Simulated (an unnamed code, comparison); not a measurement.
System: Y₂SiO₅ (monoclinic), space group C2/c (No. 15).

Calculation (unnamed code): density functional and related methods for the ideal system with static nuclei, beside a published experiment.

- method: LDA
- wave cutoff: 420 eV
- k mesh: 4x4x4

The measurement: bulk crystal.

Predict the comparison of calculated and measured values of the lattice constant. The cases: a; b; c.

The mean deviation, computed less measured, is −0.11 Å and the mean absolute deviation 0.11 Å; every computed value is too low. The largest miss is that of c: 10.24 computed against 10.40 Å measured. The values, computed (measured): a 14.31 (14.37); b 6.61 (6.71); c 10.24 (10.40).

```json
{"value": "a", "computed lattice constant (Å)": "14.31", "measured": "14.37"}
{"value": "b", "computed lattice constant (Å)": "6.61", "measured": "6.71"}
{"value": "c", "computed lattice constant (Å)": "10.24", "measured": "10.40"}
```

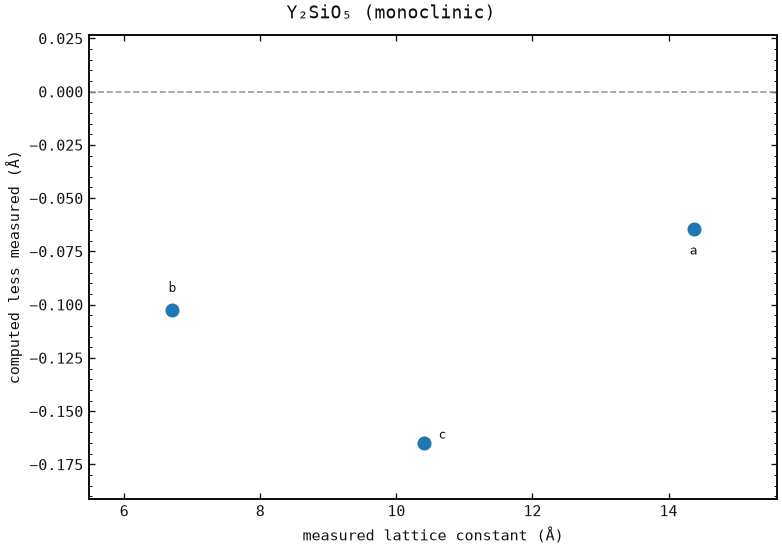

The deviations are plotted against the measured values.

Note: measured value quoted from an earlier experiment; about the measurement of a: literature value quoted for comparison in the DFT section; temperature not stated; same cell edge in the same C2/c setting; measured at an unstated temperature, computed for static nuclei; about the measurement of b: literature value quoted for comparison in the DFT section; temperature not stated; same cell edge along the unique axis; measured at an unstated temperature, computed for static nuclei; about the measurement of c: literature value quoted for comparison in the DFT section; temperature not stated; same cell edge in the same C2/c setting; measured at an unstated temperature, computed for static nuclei.

Notes kept with the whole set of runs made for this paper; some concern runs or levels that aren't shown here:
- Plain PBE (with or without D3, U or spin-orbit coupling) is not among the levels shown.
- r2SCAN is not among the levels shown.

Time and hardware: 6 of the runs behind this (unnamed code; inputs of 32 atoms) took 5.8 s to 2.1 min of wall time each (median 54 s), on 8 threads of Intel Xeon Platinum 8259CL (Skylake/Cascade Lake) or virtual AMD Turin (Zen 5). Among them: LDA single point, 9.8 s; LDA cell relaxation (2 runs), 85 s to 2.1 min each. Launch command: `dft run input.yaml --threads 8 --pin off --max-ram 22528MiB --backend cpu --events-out ev --progress --plain --runs-dir out`. Each time covers all that its run computed. The hosts were shared with other jobs. The unnamed code was a development build.
